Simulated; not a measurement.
System: CaMgSi, space group Pnma (No. 62), 12 atoms in the cell, a database entry, rescaled.

Space group Pnma (No. 62). a = 7.486 Å, b = 4.437 Å, c = 8.342 Å, α = 90.00°, β = 90.00°, γ = 90.00°
```json
{"atom": "Ca", "site": "4c", "symmetry": ".m.", "x": "0.0195", "y": "0.2500", "z": "0.6807"}
{"atom": "Si", "site": "4c", "symmetry": ".m.", "x": "0.2706", "y": "0.2500", "z": "0.3856"}
{"atom": "Mg", "site": "4c", "symmetry": ".m.", "x": "0.1441", "y": "0.2500", "z": "0.0638"}
```

Method: DFT with r2SCAN, PAW plane waves, no spin polarisation, 4×6×3 k mesh, 500 eV cutoff, Gaussian smearing of 0.049 eV.

What does the calculation give for the electronic structure? The path is Γ–X–S–Y–Γ–Z–U–R–T–Z–X.

The bands leave a gap. The gap along this path is 0.13 eV and indirect, from the valence-band top at Γ to the conduction-band bottom at T; the smallest direct gap is 0.20 eV, at Γ. The top valence level at Γ is a single band, not degenerate (spin aside). The next level lies only 0.12 eV lower. The direct gaps are 1.44 eV at Z, 0.20 eV at Γ and 1.42 eV at U.

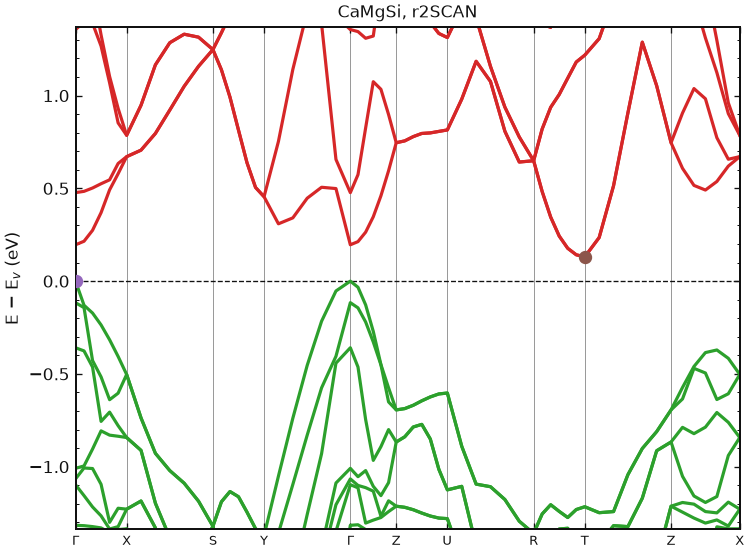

Band structure. Energies are counted from the top of the valence band. The path runs straight from each named point to the next. The path has few k points, so lines between them are rough.

Timing: the run behind this (12 atoms in its input) took 2.3 min (wall time) on one thread (processor not recorded). The program was a development build.
